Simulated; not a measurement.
# Run report: SnO, single-point calculation

System: SnO (Cmc2₁, 64 atoms in the cell).
Method: DFT PBE, scalar-relativistic, plane waves, PAW, no spin polarisation.

The structure derives from an entry of the Crystallography Open Database.

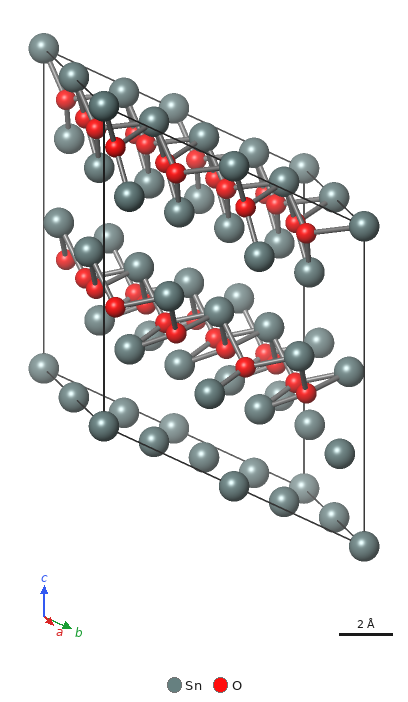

**Figure 1.** The structure as given in the input (ball-and-stick view of the cell of the calculation, seen slightly off an axis). An atom can appear more than once, as a periodic image.

Input file:
```yaml
crystal:
  lattice:
    - [-10.0, 0.0, 0.0]
    - [0.0, -11.44, 0.0]
    - [0.0, 5.72, 11.12]
  atoms:
    - { symbol: Sn, position: [0.0, 0.0, 0.0] }
    - { symbol: Sn, position: [0.0, 0.5, 0.0] }
    - { symbol: Sn, position: [0.75, 0.75, 0.0] }
    - { symbol: Sn, position: [0.75, 0.25, 0.0] }
    - { symbol: Sn, position: [0.5, 0.5, 0.0] }
    - { symbol: Sn, position: [0.5, 0.0, 0.0] }
    - { symbol: Sn, position: [0.25, 0.25, 0.0] }
    - { symbol: Sn, position: [0.25, 0.75, 0.0] }
    - { symbol: Sn, position: [0.0, 0.25, 0.5] }
    - { symbol: Sn, position: [0.0, 0.75, 0.5] }
    - { symbol: Sn, position: [0.75, 0.0, 0.5] }
    - { symbol: Sn, position: [0.75, 0.5, 0.5] }
    - { symbol: Sn, position: [0.5, 0.75, 0.5] }
    - { symbol: Sn, position: [0.5, 0.25, 0.5] }
    - { symbol: Sn, position: [0.25, 0.5, 0.5] }
    - { symbol: Sn, position: [0.25, 0.0, 0.5] }
    - { symbol: Sn, position: [0.75, 0.1565, 0.254] }
    - { symbol: Sn, position: [0.75, 0.6565, 0.254] }
    - { symbol: Sn, position: [0.5, 0.9065, 0.254] }
    - { symbol: Sn, position: [0.5, 0.4065, 0.254] }
    - { symbol: Sn, position: [0.25, 0.6565, 0.254] }
    - { symbol: Sn, position: [0.25, 0.1565, 0.254] }
    - { symbol: Sn, position: [0.0, 0.4065, 0.254] }
    - { symbol: Sn, position: [0.0, 0.9065, 0.254] }
    - { symbol: Sn, position: [0.75, 0.3475, 0.754] }
    - { symbol: Sn, position: [0.75, 0.8475, 0.754] }
    - { symbol: Sn, position: [0.5, 0.0975, 0.754] }
    - { symbol: Sn, position: [0.5, 0.5975, 0.754] }
    - { symbol: Sn, position: [0.25, 0.8475, 0.754] }
    - { symbol: Sn, position: [0.25, 0.3475, 0.754] }
    - { symbol: Sn, position: [0.0, 0.5975, 0.754] }
    - { symbol: Sn, position: [0.0, 0.0975, 0.754] }
    - { symbol: O, position: [0.66, 0.315, 0.38] }
    - { symbol: O, position: [0.66, 0.815, 0.38] }
    - { symbol: O, position: [0.41, 0.065, 0.38] }
    - { symbol: O, position: [0.41, 0.565, 0.38] }
    - { symbol: O, position: [0.16, 0.815, 0.38] }
    - { symbol: O, position: [0.16, 0.315, 0.38] }
    - { symbol: O, position: [0.91, 0.565, 0.38] }
    - { symbol: O, position: [0.91, 0.065, 0.38] }
    - { symbol: O, position: [0.84, 0.315, 0.88] }
    - { symbol: O, position: [0.84, 0.815, 0.88] }
    - { symbol: O, position: [0.59, 0.065, 0.88] }
    - { symbol: O, position: [0.59, 0.565, 0.88] }
    - { symbol: O, position: [0.34, 0.815, 0.88] }
    - { symbol: O, position: [0.34, 0.315, 0.88] }
    - { symbol: O, position: [0.09, 0.565, 0.88] }
    - { symbol: O, position: [0.09, 0.065, 0.88] }
    - { symbol: O, position: [0.84, 0.315, 0.38] }
    - { symbol: O, position: [0.84, 0.815, 0.38] }
    - { symbol: O, position: [0.59, 0.065, 0.38] }
    - { symbol: O, position: [0.59, 0.565, 0.38] }
    - { symbol: O, position: [0.34, 0.815, 0.38] }
    - { symbol: O, position: [0.34, 0.315, 0.38] }
    - { symbol: O, position: [0.09, 0.565, 0.38] }
    - { symbol: O, position: [0.09, 0.065, 0.38] }
    - { symbol: O, position: [0.66, 0.315, 0.88] }
    - { symbol: O, position: [0.66, 0.815, 0.88] }
    - { symbol: O, position: [0.41, 0.065, 0.88] }
    - { symbol: O, position: [0.41, 0.565, 0.88] }
    - { symbol: O, position: [0.16, 0.815, 0.88] }
    - { symbol: O, position: [0.16, 0.315, 0.88] }
    - { symbol: O, position: [0.91, 0.565, 0.88] }
    - { symbol: O, position: [0.91, 0.065, 0.88] }
basis:
  ecutwfc: 420
  fft_grid_basis: typed
kpoints:
  mp_grid: { grid: [1, 1, 1] }
hamiltonian:
  xc: pbe
  pseudopotentials: { kind: paw }
scf:
  occupations: { method: gaussian, width: 0.05 }
output:
  forces: true
  stress: false
  eigenvalues: true
  bader: false
  write_density: true
  volumetric_format: npy
```

Launched with:
```bash
dft run input.yaml --threads 8 --pin off --max-ram 16384MiB --backend cpu --events-out ev --progress --plain --runs-dir out
```

Log:
```
Engine: dft, aarch64-unknown-linux-gnu
Pseudopotentials: kind: paw
Pseudopotential: Sn, paw, valence charge 14, recommended cutoff 420 eV (normal), Sn.paw
Pseudopotential: O, paw, valence charge 6, recommended cutoff 420 eV (normal), O.paw
Functional definition: PBE
  parameter kappa = 0.804
  parameter beta = 0.06672455060314922
  exchange = pbe_x(kappa = kappa, mu = beta*pi^2/3)
  correlation = pbe_c(beta = beta)
Crystal: 64 atoms, lattice volume = 1272.128 Å³
Basis set: ecut = 420 eV, 24819 PW (Γ), exchange–correlation on 144×160×180 points (8 copies of the dense FFT grid, shifted against one another)
Bands: 384, of which v1, the nominal top of the filled ones, is band 320 counted from 1 (319 counted from 0)
Symmetry: 32 space group operations
Space group: Cmc21 (ITA 36), of the structure as read, at distance tolerance 1.1e-4 Å
k-points: 1
Non-local potential: Sn, projectors of the file, l = 0: 2, l = 1: 2, l = 2: 2, l = 3: 2
Non-local potential: O, projectors of the file, l = 0: 2, l = 1: 2, l = 2: 1
PAW form: soft (Blöchl's): semilocal exchange-correlation on the pseudo side does not see the compensation charge
PAW one-centre angular grid: Sn, 590 points (default); XC on 64 Gauss nodes
PAW one-centre angular grid: O, 110 points (default); XC on 64 Gauss nodes
Initial density: superposition of atomic densities (neutral atoms: chi_scale 0, normalization atom), corrected by the library's trained network
Initial wavefunctions: pseudopotential atomic-orbital guess
Functional: x = pbe(κ = 0.804, μ = 0.2195149727645171), c = pbe(β = 0.06672455060314922)
SCF iter   1: F=—  HF=-210873.833482 eV  |F-HF|=—  |Δ(HF+E_count)|=         —  Δρ=1.12e-2  dr2=9.88e-1  ethr=1.77e-3  ⟨swp⟩=6.0  Hψ=1470  notcnv=0  defer=3
preconditioner: auto → LDOS  [insulator: Δε(μ)=0.448 eV  Ē_g=17.182 eV  σ=0.050 eV  W_gap=0.75  n_scr=306 (ndim 8)  ℏωp=26.3 eV  f_vac=0.030  D(μ)=73.43/eV (n_scr^D=736)  ε∞_Penn≈3.3  β→1.0]
SCF iter   2: F=—  HF=-210873.679594 eV  |F-HF|=—  |Δ(HF+E_count)|=   1.54e-1  Δρ=2.93e-3  dr2=1.47e-1  ethr=1.54e-4  ⟨swp⟩=3.0  Hψ=527  notcnv=0  defer=55
SCF iter   3: F=—  HF=-210873.712638 eV  |F-HF|=—  |Δ(HF+E_count)|=   3.30e-2  Δρ=2.33e-3  dr2=1.20e-1  ethr=2.30e-5  ⟨swp⟩=3.0  Hψ=659  notcnv=0  defer=55
SCF iter   4: F=—  HF=-210873.691955 eV  |F-HF|=—  |Δ(HF+E_count)|=   2.07e-2  Δρ=7.72e-4  dr2=9.60e-3  ethr=1.87e-5  ⟨swp⟩=3.0  Hψ=650  notcnv=0  defer=55
SCF iter   5: F=—  HF=-210873.691233 eV  |F-HF|=—  |Δ(HF+E_count)|=   7.21e-4  Δρ=2.21e-4  dr2=6.53e-4  ethr=1.50e-6  ⟨swp⟩=2.0  Hψ=441  notcnv=0  defer=55
SCF iter   6: F=—  HF=-210873.690920 eV  |F-HF|=—  |Δ(HF+E_count)|=   3.13e-4  Δρ=4.15e-5  dr2=1.71e-5  ethr=1.02e-7  ⟨swp⟩=2.0  Hψ=617  notcnv=0  defer=55
SCF iter   7: F=—  HF=-210873.687284 eV  |F-HF|=—  |Δ(HF+E_count)|=   3.64e-3  Δρ=1.48e-5  dr2=1.09e-6  ethr=2.67e-9  ⟨swp⟩=2.0  Hψ=705  notcnv=0  defer=55
SCF iter   8: F=-210873.687286 eV  HF=-210873.687286 eV  |F-HF|=4.60e-9  |Δ(HF+E_count)|=   1.89e-6  Δρ=2.96e-6  dr2=7.94e-8  ethr=1.56e-11  ⟨swp⟩=11.0  Hψ=2211  notcnv=0
SCF 1 converged in 8 iterations: F = -210873.687286 eV  dr2 = 7.94e-8
  greatest PAW one-centre occupation: 0.993 electrons in one spin orbital (limit 2), on the Sn atom at site 15 (counted from 0), in its partial waves of l = 2
SCF converged after 8 iterations
Free energy (F): -210873.687286 eV
Harris-Foulkes:  -210873.687286 eV  (|F-HF|=4.60e-9)
Internal energy: -210873.595871 eV  (E = F + TS)
E sigma→0 (E₀):  -210873.641579 eV
Entropy (-TS):   -0.091415 eV (-1.428 meV/atom)
Fermi energy:    8.884470 eV
--- Per-component energies (eV) ---
  E_band       = -3909.152877
  E_kinetic    = 11600.086840
  E_local      = -49221.473804  (includes V_loc(G=0)·N_el)
  E_nonlocal   = 527.001999
  E_hartree    = 25875.179533
  E_xc         = -14600.531110
  E_vxc        = -6078.626196  (∫ρ·V_xc dr)
  E_paw        = -137406.687839  (= ΣΔE_a)
  E_vpaw       = -12486.586928  (= ΣTr[D̂ρ^β])
  E_aug_tail   = 0.076892  (compensation charges beyond the density's cutoff)
  E_ewald      = -47647.248382
  E_smearing   = -0.091415  (= −TS)
  E_closure    = -0.000000  (closes the sum)
  Σ components = -210873.687286   (vs F -210873.687286, Δ=0.00e0)
--- Forces (eV/Å), atoms counted from 1 ---
  atom   1  Sn     0.00000000     0.78994149    -0.91359704
  atom   2  Sn     0.00000000     0.78994149    -0.91359704
  atom   3  Sn    -0.00000000     0.78994149    -0.91359704
  atom   4  Sn    -0.00000000     0.78994149    -0.91359704
  atom   5  Sn    -0.00000000     0.78994149    -0.91359704
  atom   6  Sn    -0.00000000     0.78994149    -0.91359704
  atom   7  Sn    -0.00000000     0.78994149    -0.91359704
  atom   8  Sn     0.00000000     0.78994149    -0.91359704
  atom   9  Sn    -0.00000000    -0.78994149    -0.91359704
  atom  10  Sn     0.00000000    -0.78994149    -0.91359704
  atom  11  Sn     0.00000000    -0.78994149    -0.91359704
  atom  12  Sn    -0.00000000    -0.78994149    -0.91359704
  atom  13  Sn     0.00000000    -0.78994149    -0.91359704
  atom  14  Sn     0.00000000    -0.78994149    -0.91359704
  atom  15  Sn     0.00000000    -0.78994149    -0.91359704
  atom  16  Sn    -0.00000000    -0.78994149    -0.91359704
  atom  17  Sn    -0.00000000     2.23480107    -1.21241206
  atom  18  Sn    -0.00000000     2.23480107    -1.21241206
  atom  19  Sn    -0.00000000     2.23480107    -1.21241206
  atom  20  Sn    -0.00000000     2.23480107    -1.21241206
  atom  21  Sn     0.00000000     2.23480107    -1.21241206
  atom  22  Sn    -0.00000000     2.23480107    -1.21241206
  atom  23  Sn     0.00000000     2.23480107    -1.21241206
  atom  24  Sn     0.00000000     2.23480107    -1.21241206
  atom  25  Sn     0.00000000    -2.23480107    -1.21241206
  atom  26  Sn     0.00000000    -2.23480107    -1.21241206
  atom  27  Sn     0.00000000    -2.23480107    -1.21241206
  atom  28  Sn     0.00000000    -2.23480107    -1.21241206
  atom  29  Sn    -0.00000000    -2.23480107    -1.21241206
  atom  30  Sn     0.00000000    -2.23480107    -1.21241206
  atom  31  Sn    -0.00000000    -2.23480107    -1.21241206
  atom  32  Sn    -0.00000000    -2.23480107    -1.21241206
  atom  33  O      8.97644714    -0.60555890     1.06299267
  atom  34  O      8.97644714    -0.60555890     1.06299267
  atom  35  O      8.97644714    -0.60555890     1.06299267
  atom  36  O      8.97644714    -0.60555890     1.06299267
  atom  37  O      8.97644714    -0.60555890     1.06299267
  atom  38  O      8.97644714    -0.60555890     1.06299267
  atom  39  O      8.97644714    -0.60555890     1.06299267
  atom  40  O      8.97644714    -0.60555890     1.06299267
  atom  41  O     -8.97644714     0.60555890     1.06299267
  atom  42  O     -8.97644714     0.60555890     1.06299267
  atom  43  O     -8.97644714     0.60555890     1.06299267
  atom  44  O     -8.97644714     0.60555890     1.06299267
  atom  45  O     -8.97644714     0.60555890     1.06299267
  atom  46  O     -8.97644714     0.60555890     1.06299267
  atom  47  O     -8.97644714     0.60555890     1.06299267
  atom  48  O     -8.97644714     0.60555890     1.06299267
  atom  49  O     -8.97644714    -0.60555890     1.06299267
  atom  50  O     -8.97644714    -0.60555890     1.06299267
  atom  51  O     -8.97644714    -0.60555890     1.06299267
  atom  52  O     -8.97644714    -0.60555890     1.06299267
  atom  53  O     -8.97644714    -0.60555890     1.06299267
  atom  54  O     -8.97644714    -0.60555890     1.06299267
  atom  55  O     -8.97644714    -0.60555890     1.06299267
  atom  56  O     -8.97644714    -0.60555890     1.06299267
  atom  57  O      8.97644714     0.60555890     1.06299267
  atom  58  O      8.97644714     0.60555890     1.06299267
  atom  59  O      8.97644714     0.60555890     1.06299267
  atom  60  O      8.97644714     0.60555890     1.06299267
  atom  61  O      8.97644714     0.60555890     1.06299267
  atom  62  O      8.97644714     0.60555890     1.06299267
  atom  63  O      8.97644714     0.60555890     1.06299267
  atom  64  O      8.97644714     0.60555890     1.06299267
  max |Σ_I F_I| component: 3.80e-4 eV/Å
--- Band table (eV) ---
  k-point 0: bands = ["-14.0941", "-14.0862", "-14.0371", "-14.0371", "-14.0335", "-14.0335", "-14.0335", "-14.0335", "-14.0309", "-14.0309", ... 174 levels left out ..., "-8.5613", "-8.5613", "-8.4145", "-8.4145", "-8.4145", "-8.4145", "-8.1775", "-8.1764", "-1.1518", "-0.6734", "-0.6424", "-0.6424", "-0.6424", "-0.6424", "-0.5832", "-0.5832", "-0.5768", "-0.3766", "-0.3233", "-0.3233", "-0.2551", "-0.2551", "-0.2551", "-0.2551", "0.9369", "0.9529", "0.9947", "1.5087", "1.5087",
      "1.5087", "1.5087", "1.9453", "2.0472", "2.0472", "2.1420", "2.1420", "2.1420", "2.1420", "2.2663", "2.2663", "2.3203", "2.3203", "2.3203", "2.3203", "2.4877", "2.5209", "2.6644", "2.6644", "2.6848", "2.6848", "2.6966", "2.9482", "2.9482", "2.9482", "2.9482", "3.0222", "3.0222", "3.1191", "3.1191", "3.1191", "3.1191", "3.6793", "3.6793", "3.7219", "3.7821", "3.7857", "3.7990", "4.0548", "4.0548",
      "4.0548", "4.0548", "4.0645", "4.1662", "4.1662", "4.1692", "4.1692", "4.2276", "4.2283", "4.2283", "4.2283", "4.2283", "4.2392", "4.2392", "4.2392", "4.2392", "4.2918", "4.4053", "4.9963", "5.0452", "5.0452", "5.0452", "5.0452", "5.2892", "5.2892", "5.3183", "5.3677", "5.3677", "5.3677", "5.3677", "5.4572", "5.4572", "5.5343", "5.5502", "5.5887", "5.9303", "5.9303", "5.9303", "5.9303", "5.9957",
      "6.2153", "6.2153", "6.2153", "6.2153", "6.2166", "6.2166", "6.4757", "6.4773", "6.9483", "6.9483", "7.0166", "7.0166", "7.1259", "7.1259", "7.2590", "7.4214", "7.4214", "7.4214", "7.4214", "7.9735", "8.1443", "8.7450", "8.7804", "8.8002", "8.8603", "8.8603", "8.8603", "8.8603", "9.1816", "9.2551", "9.2894", "9.2894", "9.4889", "9.4889", "9.4889", "9.4889", "9.6927", "9.9304", "9.9304", "10.0190",
      "10.0190", "10.1793", "10.1793", "10.1810", "10.1810", "10.1810", "10.1810", "10.2134", "10.2644", "10.2644", "10.2644", "10.2644", "10.2983", "10.2983", "10.2983", "10.2983", "10.3099", "10.7344", "10.7344", "10.7344", "10.7344", "11.0591", "11.1574", "11.2800", "11.3682", "11.3682", "11.3784", "11.3784", "11.4198", "11.8182", "11.9225", "12.0308", "12.1751", "12.1751", "12.3623", "12.4553", "12.4553", "12.4553", "12.4553", "12.5840",
      "12.9924", "12.9924", "13.0524", "13.0524", "13.0524", "13.0524", "13.0602", "13.0602", "13.0602", "13.0602", "13.0883"]
```

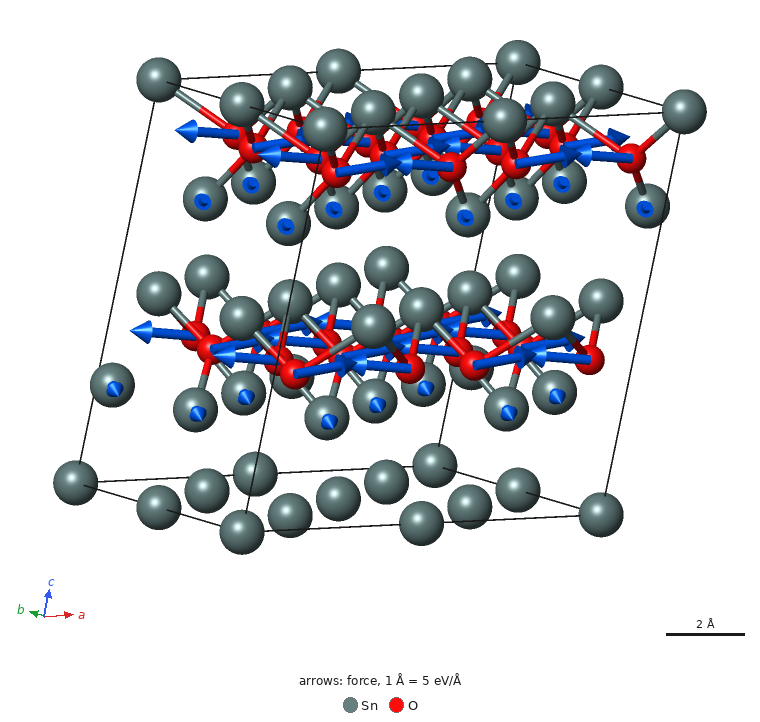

**Figure 2.** Forces on the atoms as blue arrows (ball-and-stick view of the cell of the calculation, seen slightly off an axis). The largest act on all 32 O atoms (9.06 eV/Å). Atoms are counted from 1 in the order of the input and aren't labelled in the picture. 

Summary:

| quantity | value |
| --- | --- |
| outcome | converged |
| space group (tolerance 0.01 Å) | Cmc2₁ (36) |
| electrons treated | 640 |
| free energy | −210873.6873 eV |
| Fermi energy | 8.884 eV |
| gap on the k-point mesh | none (metallic) |
| largest force (length of the vector) | 9.059 eV/Å |
| hardware | 8 threads of Arm Neoverse V1, 24 GiB of memory available, shared host |
| wall time | 7.7 s (CPU time 55 s) |
| peak memory | 1.7 GiB |

Remarks:

The k-point mesh may be coarse for a cell of this size, so the results may not be converged.
